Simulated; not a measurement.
SrYSi$_{4}$N$_{7}$

Input file:

```
crystal:
  lattice:
    - [6.0545575046, 0.0, 0.0]
    - [-3.0272787523, 5.2434006076, 0.0]
    - [0.0, 0.0, 9.8803910845]
  atoms:
    - { symbol: Sr, position: [0.3333333333, 0.6666666667, 0.36767014] }
    - { symbol: Sr, position: [0.6666666667, 0.3333333333, 0.86767014] }
    - { symbol: "Y", position: [0.3333333333, 0.6666666667, 0.7366162809] }
    - { symbol: "Y", position: [0.6666666667, 0.3333333333, 0.2366162809] }
    - { symbol: Si, position: [0.1739151714, 0.3478303429, 0.0460362815] }
    - { symbol: Si, position: [0.8260848286, 0.1739151714, 0.5460362815] }
    - { symbol: Si, position: [0.6521696571, 0.8260848286, 0.0460362815] }
    - { symbol: Si, position: [0.8260848286, 0.6521696571, 0.5460362815] }
    - { symbol: Si, position: [0.1739151714, 0.8260848286, 0.0460362815] }
    - { symbol: Si, position: [0.3478303429, 0.1739151714, 0.5460362815] }
    - { symbol: Si, position: [0.0, 0.0, 0.313577857] }
    - { symbol: Si, position: [0.0, 0.0, 0.813577857] }
    - { symbol: "N", position: [0.0225489239, 0.5112744619, 0.0981854685] }
    - { symbol: "N", position: [0.5112744619, 0.0225489239, 0.5981854685] }
    - { symbol: "N", position: [0.4887255381, 0.5112744619, 0.0981854685] }
    - { symbol: "N", position: [0.9774510761, 0.4887255381, 0.5981854685] }
    - { symbol: "N", position: [0.4887255381, 0.9774510761, 0.0981854685] }
    - { symbol: "N", position: [0.5112744619, 0.4887255381, 0.5981854685] }
    - { symbol: "N", position: [0.0, 0.0, 0.1226345865] }
    - { symbol: "N", position: [0.0, 0.0, 0.6226345865] }
    - { symbol: "N", position: [0.8467800362, 0.6935600725, 0.3732119619] }
    - { symbol: "N", position: [0.1532199638, 0.8467800362, 0.8732119619] }
    - { symbol: "N", position: [0.3064399275, 0.1532199638, 0.3732119619] }
    - { symbol: "N", position: [0.1532199638, 0.3064399275, 0.8732119619] }
    - { symbol: "N", position: [0.8467800362, 0.1532199638, 0.3732119619] }
    - { symbol: "N", position: [0.6935600725, 0.8467800362, 0.8732119619] }
basis:
  ecutwfc: 500
kpoints:
  mp_grid: { grid: [6, 6, 4] }
hamiltonian:
  xc: r2scan
scf:
  occupations: { method: gaussian, width: 0.02 }
output:
  forces: true
  stress: true
  eigenvalues: true
  write_density: true
  write_potential: true
  elf: true
  volumetric_format: npy
relax:
  adjacent_minimum: "off"
  f_tol: 0.005
  max_steps: 50
  cell: { stress_tol: 0.05 }
```

Command:

```sh
dft run input.yaml --threads 8 --pin off --max-ram 22528MiB --backend cpu --events-out ev --progress --plain --runs-dir out
```

Below, planes, directions and counts refer to the conventional cell (a = 6.02 Å, b = 6.02 Å, c = 9.81 Å, α = 90.00°, β = 90.00°, γ = 120.00°).

The fields are those of the relaxed geometry.

Space group P6₃mc.

All numbers below come from DFT r2SCAN, scalar-relativistic, plane waves, PAW.

Core electrons are frozen (PAW), and the valence fields are smoothed inside the atomic spheres.

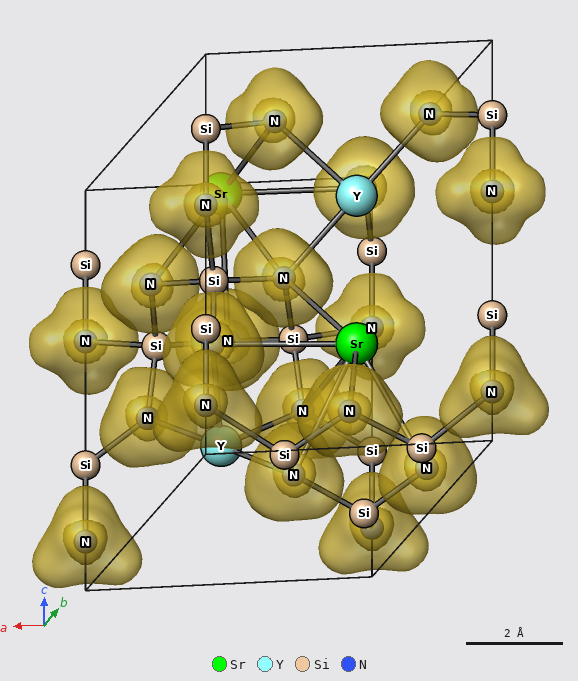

Figure 1. Isosurface of the ELF at 0.7 (yellow), seen at an oblique angle. Core shells and regions of very low density are left out. Sticks mark near contacts.

### What do the ELF domains correspond to?

The surface consists of 14 regions on N in which the atom's valence shell and bonds are merged, counted in one cell of 26 atoms. Any copies at cell faces, edges or corners count once. Along the contacts the grid gives the following. Si–N (1.70 Å): the ELF peaks at about 0.90 between the atoms. Y–N (2.30 Å): the ELF peaks at about 0.85 in the valence shell of N, 0.7 Å from its nucleus, and drops to about 0.15 between the two atoms: a largely ionic contact.

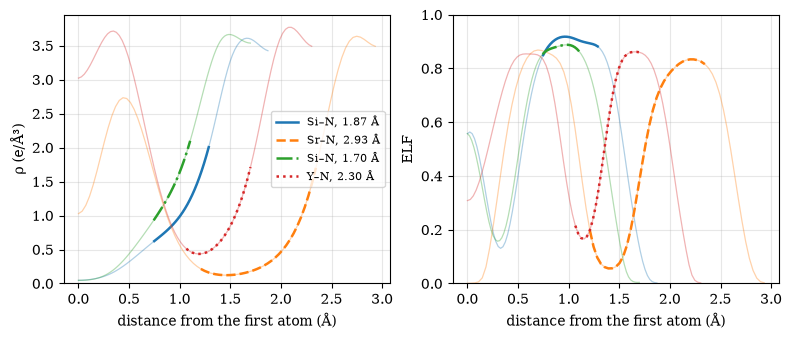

Figure 2. Valence pseudo-density and electron localisation function along straight lines between neighbouring atoms. Thin, pale parts lie inside the atomic spheres.

### Compare the contacts.

Si–N (1.87 Å): the density is about 0.87 e/Å³ at the midpoint; the ELF peaks at about 0.90 between the atoms (a shared but strongly polarised pair).
Sr–N (2.93 Å): the density is about 0.12 e/Å³ at the midpoint; the ELF is about 0.05 at the midpoint; a closed-shell, largely ionic contact.
Si–N (1.70 Å): ρ at the midpoint is about 1.2 e/Å³; the ELF peaks at about 0.90 between the atoms.
Y–N (2.30 Å): ρ at the midpoint is about 0.44 e/Å³; the ELF peaks at about 0.85 in the valence shell of N, 0.7 Å from its nucleus, and drops to about 0.15 between the two atoms: an ionic contact with no shared pair.

### Metal or insulator at this level of theory?

It is gapped, with a Kohn–Sham gap of 3.4 eV at the computed k-points, an upper bound to the gap of this method.

Time and hardware: the r2SCAN cell relaxation behind this (26 atoms in its input) needed 89 s on 8 threads of Intel Xeon Platinum 8488C (Sapphire Rapids), with a peak memory of 2.6 GiB. The host was shared with other jobs. The program was a development build.
